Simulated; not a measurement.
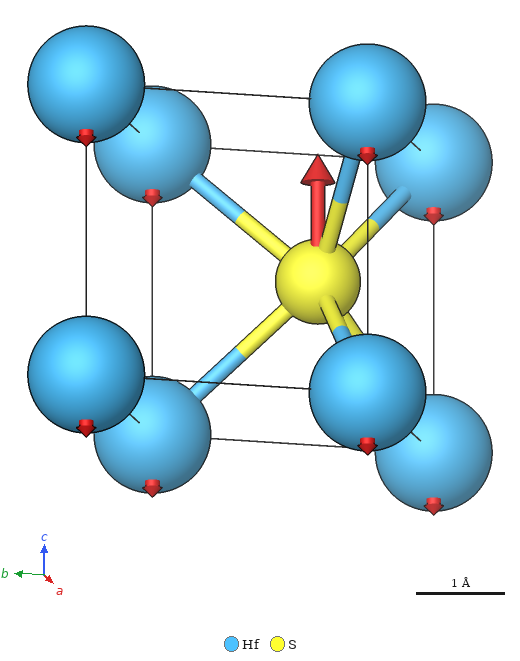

Lattice vibrations of a crystal of HfS at 1.02 times its rest volume, at the zone centre. The optical levels lie at 307, 320 (×2) cm⁻¹. One mode is drawn. Displacements are drawn as red arrows; their common scale and sign are arbitrary. Style: ball-and-stick. Shown: the cell of the calculation, from a free direction.

Method: DFT LDA, scalar-relativistic, plane waves, PAW. Set-up: plane-wave cutoff 420 eV; k-point mesh 12 × 12 × 12; occupations fermi dirac; smearing width 0.15 eV; no spin polarisation.

The frequencies depend somewhat on the k-mesh and the smearing.

### To which level does it belong?

The level at 307 cm⁻¹. This is the A₂″ mode, the lowest optical level, infrared-active by symmetry. The S sublattice moves against the Hf sublattice, along c; the kinetic energy is shared as S 85 %, Hf 15 %. The crystal is a metal, so free carriers screen the infrared response.

Timing: the LDA phonon run behind this took 3.1 min (wall time) on one thread of AMD EPYC (Zen 3), with a peak memory of 0.9 GiB. Command: `dft run input.yaml --threads 1 --pin off --max-ram 3072MiB --backend cpu --events-out ev --progress --plain --runs-dir out`. The host was shared, and the program was a development build.
